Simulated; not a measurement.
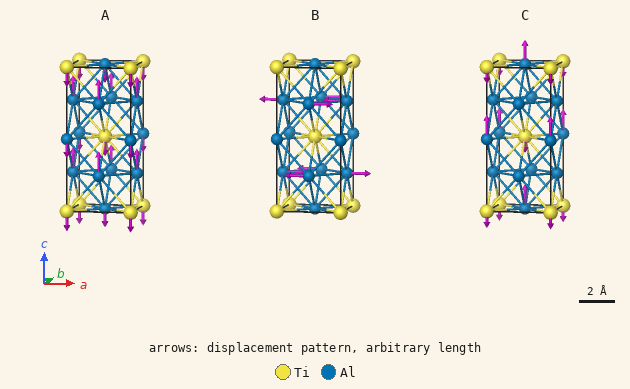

Modes of crystalline TiAl₃ relaxed at 3 GPa, space group I4/mmm (No. 139), at the zone centre (one member of each degenerate set). The purple arrows give the relative displacements of the atoms. Style: ball-and-stick. Shown: the conventional cell (2 times the calculation's cell), slightly off an axis. Lengths and directions refer to the drawn axes.

These are results of an electronic-structure code, DFT LDA, scalar-relativistic, plane waves, PAW, not measurements.

The frequencies depend somewhat on the k-mesh and the smearing.

### Give the symmetry species and the selection rules of each.

A is A₂u, infrared-active by symmetry (346 cm⁻¹). B is E_g, Raman-active by symmetry (360 cm⁻¹). C is A₂u, infrared-active by symmetry (213 cm⁻¹). The crystal has a centre of inversion, so no mode is both. In a metal the free carriers screen the infrared response.

Run time: the LDA phonon run behind this took 16 min on one thread of Intel Xeon at 2.5 GHz (Skylake/Cascade Lake), with a peak memory of 2 GiB. The host was shared, and the program was a development build.
